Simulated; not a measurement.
CaC2, space group R-3m:H (No. 166), a = 3.715 Å, b = 3.715 Å, c = 11.385 Å, α = 90.00°, β = 90.00°, γ = 120.00°

```
site  Wyckoff       x       y       z
  Ca       3a  0.0000  0.0000  0.0000
   C       6c  0.6667  0.3333  0.8881
```

Source: coordinates from a relaxation (final pressure about 6 GPa) with the program, DFT PBEsol, scalar-relativistic, plane waves, PAW.

### Describe the coordination of Ca.

CaC6: a slightly distorted octahedron (coordination number 6, S = 0.63; next best trigonal prism, S = 16.5). Bonds: 6 × Ca–C 2.49 Å. The next neighbour, not counted, lies at 3.31 Å.

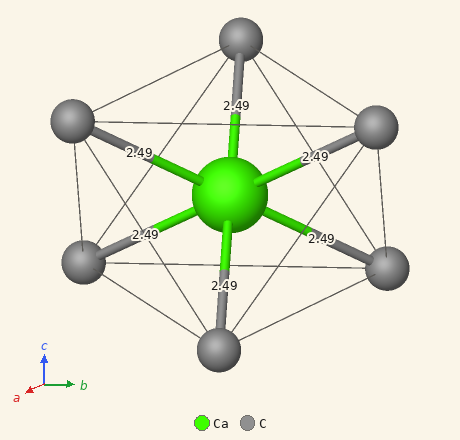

The polyhedron about Ca. Shape measures S are computed against regular polyhedra or, for capped shapes, the nearer of the equal-edge and equal-bond forms.

Timing: the PBEsol cell relaxation behind this (3 atoms in its input) needed 27 s (wall time) on one thread (processor not recorded). The program was a development build.
